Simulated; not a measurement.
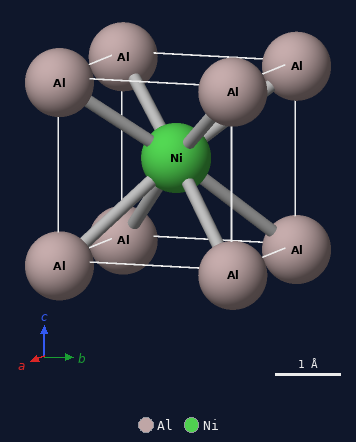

The structure as given in the input (ball-and-stick view of the cell of the calculation, seen slightly off an axis).

## Single-point calculation of AlNi

The run: single-point calculation of AlNi (Pm, 2 atoms in the cell). Method and program: DFT, PBEsol, plane waves, PAW, PAW set soft_1, no spin polarisation.

The structure derives from a Materials Project entry. Some settings of this run were made unusual or wrong on purpose.

Log
```
Warning: 1 symmetry operations that the atoms keep within the bar at which the run's group was sought (crystal.symmetry.tolerance 1.0e-5, or twice it) were not taken beside the 1 unitary ones that the detection took (of a slab, those that keep its plane). If the more symmetric cell is meant, write the vectors of crystal.lattice to more decimals, or, with the positions in fractional coordinates, give it by lengths and angles (which lays the cell in the standard orientation, to which the deck's other Cartesian keys then refer), with the lengths that are meant to be equal typed equal, the angles likewise, and each angle that the symmetry fixes typed at its exact value (of a frozen-density pass: in the run whose state it reads). The detection then takes those 1 too, where the atoms keep them as a group. The lattice (crystal.lattice as typed, or as saved on a frozen-density pass laid at its state's geometry) misses each of them by more than the tolerance, the farthest off changing a squared length by the fraction 5.3e-5. The run does not impose them: its cell is that one, or, where this deck is also told that its lattice was moved onto its group, that cell laid onto the operations that were taken. If the cell is strained on purpose, what lies past the tolerance is rightly left out.
Warning: basis.ecutrho_ratio = 2 (ecutrho = 1040 eV) is below the records' recommended 1680 eV
Warning: [file] the record states the generating functional pbe (its physics header spells it `PBE`), which answers neither for hamiltonian.xc's functional nor for the pbesol family's — results may be inconsistent (PPs are generated against a specific XC)
Warning: [file] the record states the generating functional pbe (its physics header spells it `PBE`), which answers neither for hamiltonian.xc's functional nor for the pbesol family's — results may be inconsistent (PPs are generated against a specific XC)
settings of this run that can trade accuracy for cost: basis.ecutrho_ratio < 4. Do not mix this run's numbers with those of runs without the same settings; the input reference describes each key
Engine: dft, x86_64-unknown-linux-gnu
Pseudopotentials: kind: paw
Pseudopotential: Al, paw, valence charge 3, recommended cutoff 420 eV (normal), [file]
Pseudopotential: Ni, paw, valence charge 18, recommended cutoff 420 eV (normal), [file]
Functional definition: PBEsol
  exchange = pbesol_x
  correlation = pbesol_c
Crystal: 2 atoms, lattice volume = 23.439 Å³
Basis set: ecut = 520 eV, 619 PW (Γ), exchange–correlation on 36×36×36 points (8 copies of the dense FFT grid, shifted against one another)
Bands: 15, of which v1, the nominal top of the filled ones, is band 11 counted from 1 (10 counted from 0)
Symmetry: 1 space group operations
Space group: P1 (ITA 1), of the structure as read, at distance tolerance 2.9e-5 Å
k-points: 2052 of 4096 (time reversal used)
Non-local potential: Al, projectors of the file, l = 0: 2, l = 1: 2, l = 2: 1
Non-local potential: Ni, projectors of the file, l = 0: 3, l = 1: 2, l = 2: 3, l = 3: 1
PAW form: soft (Blöchl's): semilocal exchange-correlation on the pseudo side does not see the compensation charge
PAW frozen core: Al, regenerated for the run's functional, and the local potential with it (the file was generated under x = pbe(κ = 0.804, μ = 0.2195149727645171), c = pbe(β = 0.06672455060314922))
PAW frozen core: Ni, regenerated for the run's functional, and the local potential with it (the file was generated under x = pbe(κ = 0.804, μ = 0.2195149727645171), c = pbe(β = 0.06672455060314922))
PAW one-centre angular grid: Al, 110 points (default); XC on 64 Gauss nodes
PAW one-centre angular grid: Ni, 590 points (default); XC on 64 Gauss nodes
Initial density: superposition of atomic densities (chi_scale 0.1, normalization cell, long waves kept (reshape's long-wave potential 0.00 eV rms))
Initial wavefunctions: pseudopotential atomic-orbital guess
Functional: x = pbesol(κ = 0.804, μ = 0.12345679012345678), c = pbesol(β = 0.046)
SCF iter   1: F=—  HF=-6331.178964 eV  |F-HF|=—  |Δ(HF+E_count)|=         —  Δρ=7.86e-2  dr2=1.49e0  ethr=3.10e-3  ⟨swp⟩=4.1  Hψ=136562  notcnv=0
preconditioner: auto → none  [metal: Δε(μ)=0.004 eV  Ē_g=10.294 eV  σ=0.150 eV  W_gap=0.01  n_scr=6 (ndim 8)  ℏωp=27.7 eV  f_vac=0.000  D(μ)=0.60/eV (n_scr^D=0)  sad-step TF]
SCF iter   2: F=—  HF=-6331.017014 eV  |F-HF|=—  |Δ(HF+E_count)|=   1.62e-1  Δρ=5.89e-2  dr2=8.88e-1  ethr=3.10e-3  ⟨swp⟩=2.0  Hψ=55550  notcnv=0  defer=583
SCF iter   3: F=—  HF=-6330.815585 eV  |F-HF|=—  |Δ(HF+E_count)|=   2.01e-1  Δρ=2.08e-2  dr2=9.29e-2  ethr=3.10e-3  ⟨swp⟩=2.0  Hψ=39053  notcnv=0  defer=583
SCF iter   4: F=—  HF=-6330.799392 eV  |F-HF|=—  |Δ(HF+E_count)|=   1.62e-2  Δρ=5.43e-3  dr2=3.82e-3  ethr=4.43e-4  ⟨swp⟩=2.0  Hψ=55023  notcnv=0  defer=535
SCF iter   5: F=—  HF=-6330.799351 eV  |F-HF|=—  |Δ(HF+E_count)|=   4.13e-5  Δρ=9.55e-4  dr2=1.17e-4  ethr=1.82e-5  ⟨swp⟩=2.3  Hψ=42398  notcnv=0  defer=533
SCF iter   6: F=—  HF=-6330.799310 eV  |F-HF|=—  |Δ(HF+E_count)|=   4.10e-5  Δρ=2.61e-4  dr2=1.32e-5  ethr=5.56e-7  ⟨swp⟩=2.4  Hψ=49832  notcnv=0  defer=533
SCF iter   7: F=—  HF=-6330.799275 eV  |F-HF|=—  |Δ(HF+E_count)|=   3.45e-5  Δρ=4.65e-5  dr2=4.21e-7  ethr=6.31e-8  ⟨swp⟩=2.3  Hψ=43725  notcnv=0  defer=533
SCF iter   8: F=-6330.799275 eV  HF=-6330.799275 eV  |F-HF|=2.38e-9  |Δ(HF+E_count)|=   6.23e-8  Δρ=3.61e-6  dr2=1.99e-9  ethr=4.76e-10  ⟨swp⟩=6.1  Hψ=141963  notcnv=0
SCF 1 converged in 8 iterations: F = -6330.799275 eV  dr2 = 1.99e-9
  greatest PAW one-centre occupation: 1.001 electrons in one spin orbital (limit 2), on the Ni atom at site 1 (counted from 0), in its partial waves of l = 1
```

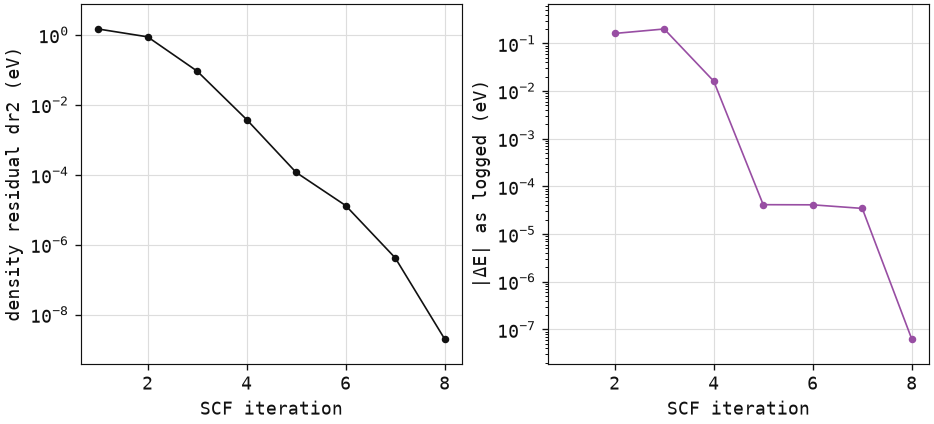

Convergence of the self-consistent field: density residual dr2 and size of the energy change against the SCF iteration. The residual falls at every step.

```
SCF converged after 8 iterations
Free energy (F): -6330.799275 eV
Harris-Foulkes:  -6330.799275 eV  (|F-HF|=2.38e-9)
Internal energy: -6330.790762 eV  (E = F + TS)
E sigma→0 (E₀):  -6330.795019 eV
Entropy (-TS):   -0.008513 eV (-4.257 meV/atom)
Fermi energy:    14.072641 eV
--- Per-component energies (eV) ---
  E_band       = -334.240884
  E_kinetic    = 369.290829
  E_local      = -3722.737132  (includes V_loc(G=0)·N_el)
  E_nonlocal   = -104.741886
  E_hartree    = 1953.505926
  E_xc         = -151.781765
  E_vxc        = -177.607235  (∫ρ·V_xc dr)
  E_paw        = -2081.503743  (= ΣΔE_a)
  E_vpaw       = -605.428352  (= ΣTr[D̂ρ^β])
  E_aug_tail   = -0.025636  (compensation charges beyond the density's cutoff)
  E_ewald      = -2593.013783
  E_core_change = 0.216428  (= ΣΔE_core)
  E_smearing   = -0.008513  (= −TS)
  E_closure    = -0.000000  (closes the sum)
  Σ components = -6330.799275   (vs F -6330.799275, Δ=0.00e0)
--- Forces (eV/Å), atoms counted from 1 ---
  atom   1  Al     0.38865145    -0.38873545     0.88266292
  atom   2  Ni    -0.38865451     0.38873849    -0.88266742
  max |Σ_I F_I| component: 4.51e-6 eV/Å
--- Stress (GPa, compression-positive) ---
        2.278763       0.206886       1.236051
        0.206886       2.285710      -1.236261
        1.236051      -1.236261       1.092574
  P = ⅓ Tr σ = 1.8857 GPa (18.857 kbar)
--- Band table (eV; the first three rows and the last of 2052) ---
  k-point 0: bands = ["-88.9782", "-49.5334", "-49.5334", "-49.5215", "2.7847", "10.7007", "10.7157", "12.4607", "12.4861", "12.4956", "19.5554", "19.6846", "19.6949", "22.2848", "22.3085"]
  k-point 1: bands = ["-88.9782", "-49.5337", "-49.5333", "-49.5221", "2.8573", "10.7084", "10.7198", "12.4392", "12.4543", "12.4884", "18.7733", "19.7801", "19.7926", "22.3113", "23.0023"]
  k-point 2: bands = ["-88.9780", "-49.5346", "-49.5331", "-49.5236", "3.0742", "10.6790", "10.7682", "12.3558", "12.3665", "12.4929", "17.3968", "20.0593", "20.0712", "22.3203", "24.1535"]
  k-point 2051: bands = ["-88.9734", "-49.5546", "-49.5542", "-49.5417", "9.8497", "9.8672", "9.8756", "13.0609", "13.0647", "15.9334", "15.9616", "16.0157", "17.7224", "18.6615", "18.6978"]
settings of this run that can trade accuracy for cost: basis.ecutrho_ratio < 4. Do not mix this run's numbers with those of runs without the same settings; the input reference describes each key
```

This output came from the following input.

The input
```yaml
crystal:
  lattice:
    - [2.0211996418, -2.021145931, 0.0]
    - [2.0211996418, 2.021145931, 0.0]
    - [0.0, 0.0, 2.8688666946]
  atoms:
    - { symbol: Al, position: [-0.0199414354, 0.0, -0.0331141214] }
    - { symbol: Ni, position: [0.5091671398, 0.5, 0.5152226646] }
basis:
  ecutwfc: 520.0
  ecutrho_ratio: 2
kpoints:
  mp_grid: { grid: [16, 16, 16] }
hamiltonian:
  xc: pbesol
  pseudopotentials: { kind: paw, paw: { folder: soft_1 } }
scf:
  occupations: { method: gaussian, width: 0.15 }
  max_iter: 75
output:
  forces: true
  eigenvalues: true
  stress: true
```

Run as:
```bash
dft run input.yaml --threads 4 --pin off --max-ram 8192MiB --backend cpu --events-out ev --progress --plain --runs-dir out
```

What the run reported

```json
{"quantity": "outcome", "value": "converged"}
{"quantity": "space group (tolerance 0.01 Å)", "value": "Pm (6)"}
{"quantity": "electrons treated", "value": "21"}
{"quantity": "free energy", "value": "−6330.7993 eV"}
{"quantity": "Fermi energy", "value": "14.073 eV"}
{"quantity": "gap on the k-point mesh", "value": "none (metallic)"}
{"quantity": "pressure", "value": "1.89 GPa"}
{"quantity": "largest force (length of the vector)", "value": "1.040 eV/Å"}
{"quantity": "hardware", "value": "4 threads of Intel Xeon (Granite Rapids), 32 GiB of memory available, shared host"}
{"quantity": "wall time", "value": "11 s (CPU time 42 s)"}
{"quantity": "peak memory", "value": "1.3 GiB"}
```

Notes

The input was spoiled on purpose: a density cutoff below the usual four times the waves' (`basis.ecutrho_ratio`). It hardly changed the energy here: the run converged to that of the sound run within 1 meV per atom. The program warns: the cutoff is below the recommended one; near-symmetries of the structure were not used; the PAW datasets were made with another functional.
